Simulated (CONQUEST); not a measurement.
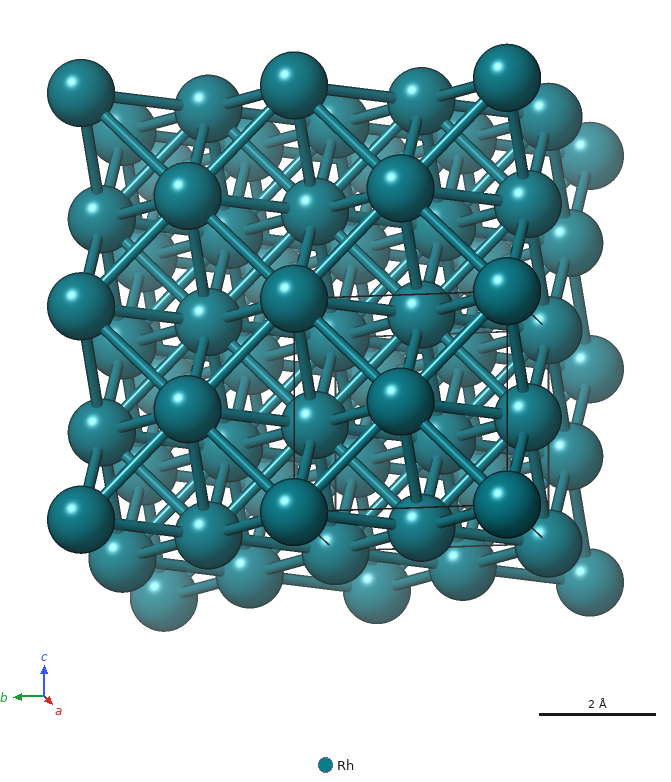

*The input geometry (ball-and-stick view of the cell 2 times as large as that of the calculation, set on its symmetry axes, repeated 2 × 2 × 2, seen at an oblique angle).*

# Single-point calculation, with input and output: Rh (part 1 of 2)

Rh (2 atoms in the cell), computed with Kohn-Sham DFT of a periodic cell, OLYP, PseudoDojo NC LDA, spin-polarised (CONQUEST 1.3).

The structure derives from an entry of the Crystallography Open Database. It belongs to a series of runs on one base structure; here: volume scaled by 0.96.

Input:
```
IO.Title Rh
IO.Coordinates coords.dat
IO.FractionalAtomicCoords T
IO.Iprint 2
IO.Iprint_init 1
General.NumberOfSpecies 1
General.PseudopotentialType hamann
General.FunctionalType -110131
General.DifferentFunctional T
AtomMove.TypeOfRun static
AtomMove.FullStress T
Grid.GridCutoff 80
DM.SolutionMethod diagon
Diag.MPMesh T
Diag.GammaCentred T
Diag.MPMeshX 7
Diag.MPMeshY 7
Diag.MPMeshZ 5
Diag.kT 0.00183747
minE.SCTolerance 1e-6
SC.MaxIters 100
IO.AtomChargeOutput T
Spin.SpinPolarised T
Spin.FixSpin T
SC.LinearMixingFactor 0.3
SC.MaxPulay 8
Spin.Magn 1
%block ChemicalSpeciesLabel
1 102.910 Rh
%endblock
```

Launched with:
```bash
Conquest
```

Output:
```
Simulation cell dimensions:     5.0034 a0 x     5.0034 a0 x     7.0759 a0

      Atomic coordinates (a0)
         Atom         X         Y         Z  Species
            1    0.0000    0.0000    0.0000        1
            2    2.5017    2.5017    3.5379        1

         Monkhorst-Pack mesh:   7 x   7 x   5 gamma-centred
        This calculation includes non-local pseudopotentials,
         with a maximum core radius of      7.65940585

    Job title: Rh
    Job to be run: static calculation

    Ground state search:
      Support functions represented with PAO basis
      1:1 PAO to SF mapping
      Spin-polarised electrons; population difference fixed at   1.000000
      Solving for the K matrix using diagonalisation
      Using Fermi-Dirac smearing

    Integration grid size:     24 x   24 x   32

    Integration grid spacing:  0.208 a0 x 0.208 a0 x 0.221 a0

    Number of species:  1
    --------------------------------------------------------
    |   #  mass (au)  Charge (e)  SF Rad (a0)  NSF  Label  |
    --------------------------------------------------------
    |   1    102.910      17.000        7.960   19  Rh     |
    --------------------------------------------------------
          SCF tolerance:                 0.00000100
          SCF iterations:               100

    LibXC version:  6. 2. 2
    Using the GGA functional Handy & Cohen OPTX 01
    Using the GGA functional Lee, Yang & Parr

           radial cut-off to be used is taken to be max PAO cut-off radius for this species:    7.659406

           greatest ang. mom. for making density from PAOs:  2
    Minimum blocs/proc is      288. Maximum blocs/proc is      288
    set_atom_dens: In set_atomic_density, electrons (spin=1):      17.500000000000
    set_atom_dens: In set_atomic_density, electrons (spin=2):      16.500000000000
 matrix_size & matrix_size_padH =           38          38

    Screened ion int: energy:    -187.940364958548 Ha

    new_SC_potl: Starting.  Tolerance:  0.10000E-05

    PulayMixSC: Starting Pulay mixing, A_up =  0.300 A_dn =  0.300
    PulayMixSC: Spin populations are fixed.
          Harris-Foulkes Energy            :      -235.471356524380951 Ha
          GroundState Energy (E-(1/2)TS)   :      -235.471827288404967 Ha
          Free Energy (E-TS)               :      -235.472298052429011 Ha
          DFT Total Energy                 :      -235.445013201221485 Ha
          Total number of electrons        :        34.000000000000654
          Number of electrons spin up      :        17.500000000000579
          Number of electrons spin down    :        16.500000000000075
          Spin polarisation (NeUP - NeDN)  :         1.000000000000504
    PulayMixSC: Pulay iteration     1 residual:              0.31464E-02
          Harris-Foulkes Energy            :      -235.460576983427387 Ha
          GroundState Energy (E-(1/2)TS)   :      -235.461063999747267 Ha
          Free Energy (E-TS)               :      -235.461551016067148 Ha
          DFT Total Energy                 :      -235.456684841864217 Ha
          Total number of electrons        :        34.000005747811073
          Number of electrons spin up      :        17.500002979742050
          Number of electrons spin down    :        16.500002768069024
          Spin polarisation (NeUP - NeDN)  :         1.000000211673026
    PulayMixSC: Pulay iteration     2 residual:              0.15757E-02
          Harris-Foulkes Energy            :      -235.458814875882751 Ha
          GroundState Energy (E-(1/2)TS)   :      -235.459281587249450 Ha
          Free Energy (E-TS)               :      -235.459748298616148 Ha
          DFT Total Energy                 :      -235.458747578411590 Ha
          Total number of electrons        :        34.000014417152485
          Number of electrons spin up      :        17.500007566077443
          Number of electrons spin down    :        16.500006851075042
          Spin polarisation (NeUP - NeDN)  :         1.000000715002400
    PulayMixSC: Pulay iteration     3 residual:              0.55575E-03
          Harris-Foulkes Energy            :      -235.458789173218122 Ha
          GroundState Energy (E-(1/2)TS)   :      -235.459257251465317 Ha
          Free Energy (E-TS)               :      -235.459725329712541 Ha
          DFT Total Energy                 :      -235.458784904744505 Ha
          Total number of electrons        :        34.000023733638756
          Number of electrons spin up      :        17.500013218522884
          Number of electrons spin down    :        16.500010515115871
          Spin polarisation (NeUP - NeDN)  :         1.000002703407013
    PulayMixSC: Pulay iteration     4 residual:              0.46990E-04
          Harris-Foulkes Energy            :      -235.458788033680634 Ha
          GroundState Energy (E-(1/2)TS)   :      -235.459255521792528 Ha
          Free Energy (E-TS)               :      -235.459723009904451 Ha
          DFT Total Energy                 :      -235.458788497979981 Ha
          Total number of electrons        :        34.000023360171717
          Number of electrons spin up      :        17.500012814089803
          Number of electrons spin down    :        16.500010546081914
          Spin polarisation (NeUP - NeDN)  :         1.000002268007890
    PulayMixSC: Pulay iteration     5 residual:              0.29908E-04
          Harris-Foulkes Energy            :      -235.458789540784835 Ha
          GroundState Energy (E-(1/2)TS)   :      -235.459257305675067 Ha
          Free Energy (E-TS)               :      -235.459725070565270 Ha
          DFT Total Energy                 :      -235.458785213282511 Ha
          Total number of electrons        :        34.000022873869781
          Number of electrons spin up      :        17.500012536609177
          Number of electrons spin down    :        16.500010337260608
          Spin polarisation (NeUP - NeDN)  :         1.000002199348568
    PulayMixSC: Pulay iteration     6 residual:              0.47114E-04
          Harris-Foulkes Energy            :      -235.458789334768596 Ha
          GroundState Energy (E-(1/2)TS)   :      -235.459256935490203 Ha
          Free Energy (E-TS)               :      -235.459724536211837 Ha
          DFT Total Energy                 :      -235.458786554012562 Ha
          Total number of electrons        :        34.000022441956858
          Number of electrons spin up      :        17.500012356409741
          Number of electrons spin down    :        16.500010085547114
          Spin polarisation (NeUP - NeDN)  :         1.000002270862627
    PulayMixSC: Pulay iteration     7 residual:              0.42348E-04
          Harris-Foulkes Energy            :      -235.458788928501093 Ha
          GroundState Energy (E-(1/2)TS)   :      -235.459256486049867 Ha
          Free Energy (E-TS)               :      -235.459724043598641 Ha
          DFT Total Energy                 :      -235.458787100723299 Ha
          Total number of electrons        :        34.000022244285262
          Number of electrons spin up      :        17.500012128021051
          Number of electrons spin down    :        16.500010116264210
          Spin polarisation (NeUP - NeDN)  :         1.000002011756841
    PulayMixSC: Pulay iteration     8 residual:              0.39267E-04
          Harris-Foulkes Energy            :      -235.458788818174128 Ha
          GroundState Energy (E-(1/2)TS)   :      -235.459256049882583 Ha
          Free Energy (E-TS)               :      -235.459723281591067 Ha
          DFT Total Energy                 :      -235.458788978340010 Ha
          Total number of electrons        :        34.000025447853673
          Number of electrons spin up      :        17.500014543536864
          Number of electrons spin down    :        16.500010904316810
          Spin polarisation (NeUP - NeDN)  :         1.000003639220054
    PulayMixSC: Pulay iteration     9 residual:              0.27189E-04
          Harris-Foulkes Energy            :      -235.458789303720835 Ha
          GroundState Energy (E-(1/2)TS)   :      -235.459256383739756 Ha
          Free Energy (E-TS)               :      -235.459723463758650 Ha
          DFT Total Energy                 :      -235.458789586960989 Ha
          Total number of electrons        :        34.000025357982921
          Number of electrons spin up      :        17.500014365021837
          Number of electrons spin down    :        16.500010992961084
          Spin polarisation (NeUP - NeDN)  :         1.000003372060753
    PulayMixSC: Pulay iteration    10 residual:              0.20545E-04
          Harris-Foulkes Energy            :      -235.458789191767266 Ha
          GroundState Energy (E-(1/2)TS)   :      -235.459256244458601 Ha
          Free Energy (E-TS)               :      -235.459723297149907 Ha
          DFT Total Energy                 :      -235.458789585118865 Ha
          Total number of electrons        :        34.000025206927887
          Number of electrons spin up      :        17.500014171573270
          Number of electrons spin down    :        16.500011035354614
          Spin polarisation (NeUP - NeDN)  :         1.000003136218655
    PulayMixSC: Pulay iteration    11 residual:              0.23500E-04
          Harris-Foulkes Energy            :      -235.458789472865931 Ha
          GroundState Energy (E-(1/2)TS)   :      -235.459257017052693 Ha
          Free Energy (E-TS)               :      -235.459724561239426 Ha
          DFT Total Energy                 :      -235.458787655551191 Ha
          Total number of electrons        :        34.000025024638397
          Number of electrons spin up      :        17.500013961968982
          Number of electrons spin down    :        16.500011062669415
          Spin polarisation (NeUP - NeDN)  :         1.000002899299567
    PulayMixSC: Pulay iteration    12 residual:              0.27223E-04
          Harris-Foulkes Energy            :      -235.458789298019326 Ha
          GroundState Energy (E-(1/2)TS)   :      -235.459256384727297 Ha
          Free Energy (E-TS)               :      -235.459723471435240 Ha
          DFT Total Energy                 :      -235.458789249512108 Ha
          Total number of electrons        :        34.000024111828473
          Number of electrons spin up      :        17.500013494476342
          Number of electrons spin down    :        16.500010617352132
          Spin polarisation (NeUP - NeDN)  :         1.000002877124210
    PulayMixSC: Pulay iteration    13 residual:              0.18795E-04
          Harris-Foulkes Energy            :      -235.458789720282567 Ha
          GroundState Energy (E-(1/2)TS)   :      -235.459256837076339 Ha
          Free Energy (E-TS)               :      -235.459723953870110 Ha
          DFT Total Energy                 :      -235.458789593665585 Ha
          Total number of electrons        :        34.000024250151732
          Number of electrons spin up      :        17.500013753625932
          Number of electrons spin down    :        16.500010496525800
          Spin polarisation (NeUP - NeDN)  :         1.000003257100133
    PulayMixSC: Pulay iteration    14 residual:              0.15607E-04
          Harris-Foulkes Energy            :      -235.458789046996287 Ha
          GroundState Energy (E-(1/2)TS)   :      -235.459256307225417 Ha
          Free Energy (E-TS)               :      -235.459723567454574 Ha
          DFT Total Energy                 :      -235.458789144524218 Ha
          Total number of electrons        :        34.000024482272266
          Number of electrons spin up      :        17.500013818160983
          Number of electrons spin down    :        16.500010664111279
          Spin polarisation (NeUP - NeDN)  :         1.000003154049704
    PulayMixSC: Pulay iteration    15 residual:              0.10852E-04
          Harris-Foulkes Energy            :      -235.458789086900509 Ha
          GroundState Energy (E-(1/2)TS)   :      -235.459256390660386 Ha
          Free Energy (E-TS)               :      -235.459723694420262 Ha
          DFT Total Energy                 :      -235.458789156828004 Ha
          Total number of electrons        :        34.000024553586911
          Number of electrons spin up      :        17.500013865797392
          Number of electrons spin down    :        16.500010687789523
          Spin polarisation (NeUP - NeDN)  :         1.000003178007869
    PulayMixSC: Pulay iteration    16 residual:              0.10112E-04
          Harris-Foulkes Energy            :      -235.458789050140609 Ha
          GroundState Energy (E-(1/2)TS)   :      -235.459256362359582 Ha
          Free Energy (E-TS)               :      -235.459723674578555 Ha
          DFT Total Energy                 :      -235.458789109189581 Ha
          Total number of electrons        :        34.000025682546010
          Number of electrons spin up      :        17.500014301532243
          Number of electrons spin down    :        16.500011381013767
          Spin polarisation (NeUP - NeDN)  :         1.000002920518476
    PulayMixSC: Pulay iteration    17 residual:              0.10301E-04
    PulayMixSC: Pulay iteration is reset !!  at  17 th iteration
```
